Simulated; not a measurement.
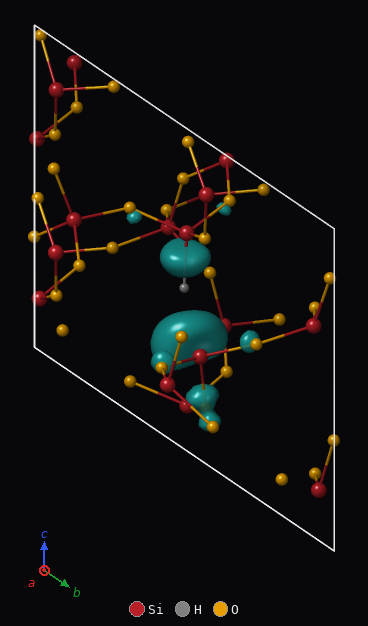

H on an oxygen site in SiO2 (48-site supercell, relaxed). Spin density (up less down): teal surfaces at +0.06, none at −0.06 e/Å³, in the supercell (defect at the centre) seen along the a axis.

Host space group P4_32_12; k mesh 2×2×2, Gaussian smearing of 0.05 eV; spin-polarised. The H atom has relaxed 0.3 Å away from where it was put; distances are from its end position. The defect started at one place with small seeded moments; other sites and spin states weren't tried.

Method: DFT PBE, scalar-relativistic, plane waves, PAW.

In a PAW calculation such maps are meaningful between the atoms, not at the nuclei.

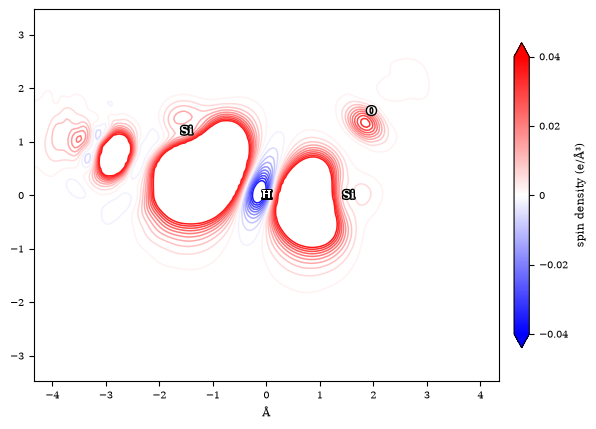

Also shown: a map on a plane through the defect site (centre) and two of its neighbours; periodic copies of the defect may show near the edges.

Q: How large is the moment, and where does it sit?

A: The supercell carries 1.0 μB.
The unpaired spin is localised: about 95 % of it stands above the even share that like atoms far from the site hold, and about 25 % lies on the two atoms within 1.8 Å of the site, out of 48. The largest shares are on one Si atom 1.9 Å from the site (30 %), the H atom at the site (25 %), one O atom 3.2 Å from the site (15 %) and one O atom 2.8 Å from the site (under 10 %).
Shares are sums over atomic cells sized by the Bader volumes.

Run times: 5.6 min (neutral defect) and 12 s (perfect supercell), on 4 threads of Arm Neoverse N1, with other jobs on the host.
